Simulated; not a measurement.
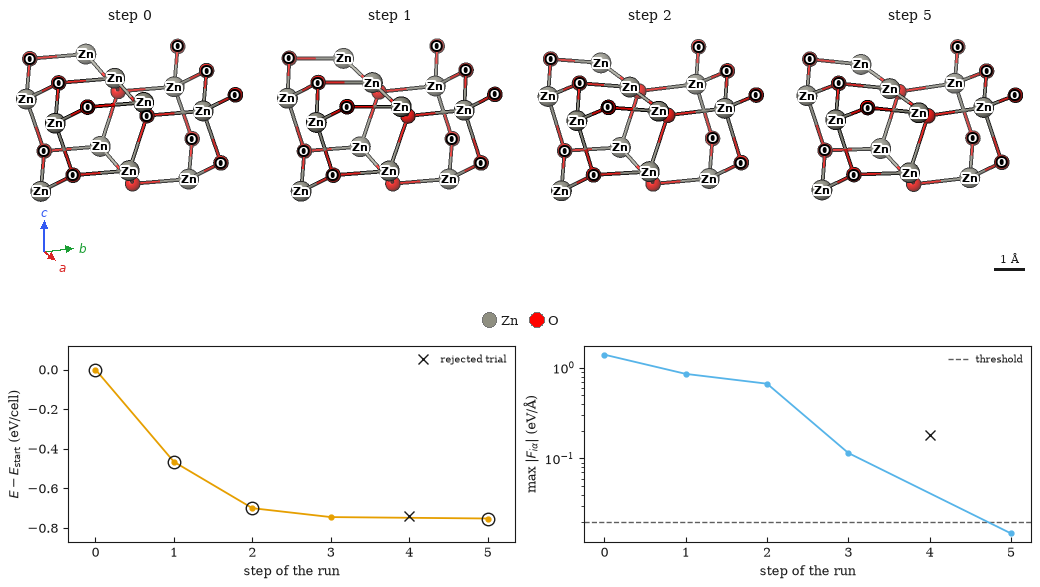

Frames of a relaxation of a slab of composition ZnO (cut from the P6_3mc phase), marked on the history of the run. Style: ball-and-stick. Shown: the atoms within 5.0 Å of the atom that moves most (axes of the 2 × 2 repeat of the cell, outlined in the plane, without the vacuum (origin shifted)), slightly off an axis.

Case: (1 0 0) slab, atoms relaxed. The slab is the (1 0 0) face of ZnO.

These are results of DFT PBE, scalar-relativistic, plane waves, PAW, not measurements. Set-up: plane-wave cutoff 420 eV; k-point mesh 8 × 5 × 1; occupations gaussian; smearing width 0.05 eV; no spin polarisation; dipole correction; atoms relaxed in a fixed cell; force threshold 0.02 eV/Å; at most 60 steps.

Question: What happens along the run?

Answer: The largest moves relative to the structure's centre, 0.39 Å, are those of Zn atoms. By element the largest moves are Zn 0.39 Å, O 0.04 Å. The cell stays as it was. Among the contacts that change: O–Zn 2.007 → 1.863 Å, O–Zn 1.999 → 2.097 Å, O–Zn 1.999 → 1.931 Å, O–Zn 1.999 → 2.066 Å. Among the angles between lasting bonds that change: Zn–O–Zn 110.3° → 99.1°, O–Zn–O 108.7° → 118.9°, Zn–O–Zn 110.3° → 116.2°. After 4 accepted moves (5 points after the start) the energy has fallen by 0.752 eV per cell of the calculation. Largest force component: 1.4 eV/Å at the start, 0.015 eV/Å at the end. The line search rejected the trial step at point 4 of the run, counted from 0. From step 0 to 1: Zn atoms move most (0.17 Å), energy −0.466 eV per cell of the calculation. From step 1 to 2: Zn atoms move most (0.18 Å), energy −0.234 eV per cell of the calculation. From step 2 to 5: Zn atoms move most (0.05 Å), energy −52.2 meV per cell of the calculation.

```csv
step,"E − E(0), meV/atom","largest force component, eV/Å",note
0,0.00,1.3946,
1,-29.11,0.8563,
2,-43.73,0.6674,
3,-46.55,0.1148,
4,-46.13,0.1806,rejected
5,-46.99,0.0149,
```

The PBE relaxation behind this (16 atoms in its input) needed 1.9 min on 4 threads of Arm Neoverse V2, with a peak memory of 1.3 GiB. The command was `dft run input.yaml --threads 4 --pin off --max-ram 8192MiB --backend cpu --events-out ev --progress --plain --runs-dir out`. The host was shared with other jobs. The program was a development build.
